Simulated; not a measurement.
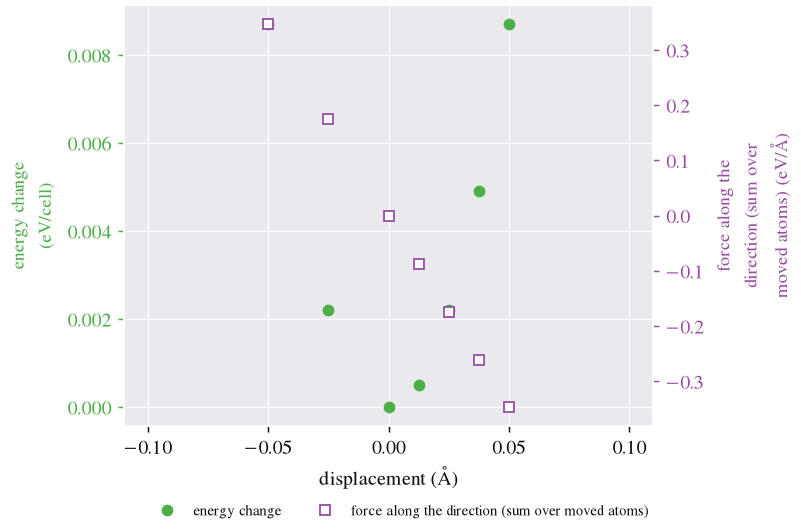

The figure shows the energy change and force along the direction (sum over moved atoms) against displacement for ZrC, space group Fm-3m (No. 225).

Structure:
```
CELL_PARAMETERS angstrom
0.00000 2.35021 2.35021
2.35021 0.00000 2.35021
2.35021 2.35021 0.00000
ATOMIC_POSITIONS crystal
Zr 0.50000 0.50000 0.50000
C 0.00000 0.00000 0.00000
```

How it was computed, with an electronic-structure code: all atoms of one element of a crystal moved along a line, all else fixed, by plane-wave density functional theory with PAW datasets, free energies less that of the undisturbed cell; scalar-relativistic. Level: PBE, no spin polarisation.

wave cutoff 420 eV; k mesh 18×18×18; occupations Gaussian; smearing width 0.15 eV; k shift (0, 0, 0) (mesh steps); start as given; moved element C; direction (0, 0, 1) (Cartesian unit vector).

The points at displacement −0.075, −0.025, 0.05 and 0.1 follow from computed ones by symmetry.

The points at displacement −0.1000 Å, −0.0750 Å, 0.0625 Å, 0.0750 Å, 0.0875 Å and 0.1000 Å are left out of the plot. What values does the calculation give there?

| displacement (Å) | energy change (eV/cell) | force along the direction (sum over moved atoms) (eV/Å) |
| --- | --- | --- |
| −0.1000 | 0.0344 | 0.68 |
| −0.0750 | 0.0195 | 0.51 |
| 0.0625 | 0.0136 | −0.43 |
| 0.0750 | 0.0195 | −0.51 |
| 0.0875 | 0.0264 | −0.60 |
| 0.1000 | 0.0344 | −0.68 |

Keep in mind: reference crystal is not relaxed.

Timing: 9 of the runs behind this (PBE single point; inputs of 2 atoms) needed 3.9 to 16 s of wall time each (median 11 s), on one thread of Arm Neoverse V2. Launch command: `dft run input.yaml --threads 1 --pin off --max-ram 2560MiB --backend cpu --events-out ev --progress --plain --runs-dir out`. The hosts were shared, so the times are rough. The program was a development build.
